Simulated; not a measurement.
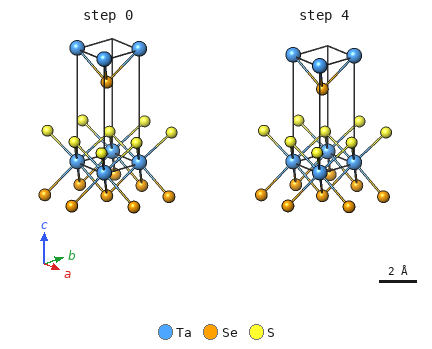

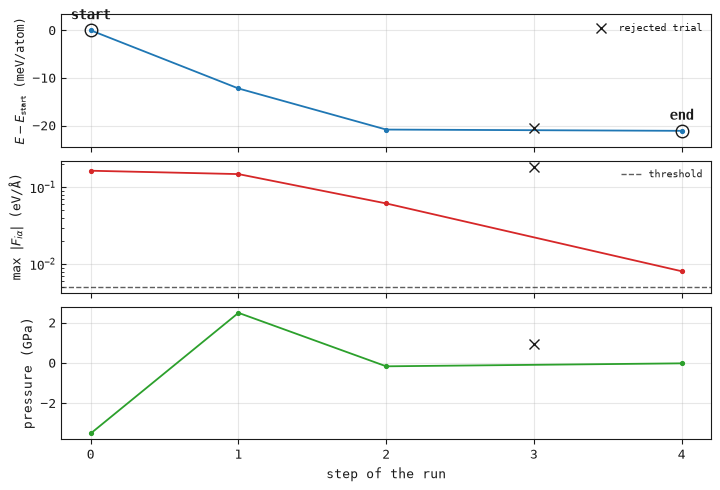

First and last geometry of a relaxation of solid TaSeS (set up in P3m1), with the history of the run. The picture is a ball-and-stick view of the cell of the calculation, seen slightly off an axis.

These are results of an electronic-structure code, DFT PBE+D3(BJ), scalar-relativistic, plane waves, PAW, not measurements.

The input:
```yaml
crystal:
  lattice:
    - [3.4333277683, 0.0, 0.0]
    - [-1.7166638842, 2.9733490669, 0.0]
    - [0.0, 0.0, 6.39995]
  atoms:
    - { symbol: Ta, position: [0.0, 0.0, 0.010597] }
    - { symbol: Se, position: [0.66666667, 0.33333333, 0.743908] }
    - { symbol: S, position: [0.33333333, 0.66666667, 0.245495] }
basis:
  ecutwfc: 420
kpoints:
  mp_grid: { grid: [15, 15, 8] }
hamiltonian:
  xc: pbe
  dispersion: d3bj
scf:
  occupations: { method: gaussian, width: 0.1 }
output:
  forces: true
  stress: true
  eigenvalues: true
relax:
  adjacent_minimum: "off"
  f_tol: 0.005
  max_steps: 80
  cell: { stress_tol: 0.05 }
```

What do the curves and the structures tell?

Answer. The run was cut off at its time limit before the relaxation converged, so the last structure is only a point on the way. Over 3 accepted moves (4 points after the start) the energy falls by 21.1 meV per atom. Largest force component: 0.17 eV/Å at the start, 0.0081 eV/Å at the end. Pressure: −3.50 GPa at the start and −0.02 GPa at the end. The line search rejected the trial step at point 3 of the run, counted from 0. Se2 moves most relative to the cell: 0.10 Å along −c. By element the largest moves are Se 0.10 Å, S 0.10 Å. Ta stays in place. The drawn cell changes as follows: a = b 3.433 → 3.379 Å (−1.6 %), c 6.400 → 6.011 Å (−6.1 %); the volume changes by −9.0 %. Among the contacts that change: Ta1–Ta1 3.433 → 3.379 Å, Ta1–Se2 2.616 → 2.592 Å, Ta1–S3 2.488 → 2.468 Å. The space group stays P3m1 (No. 156).

Time and hardware: the PBE+D3(BJ) cell relaxation behind this (3 atoms in its input) was stopped at its time limit after 2.3 min of wall time on one thread (processor not recorded). The program was a development build.
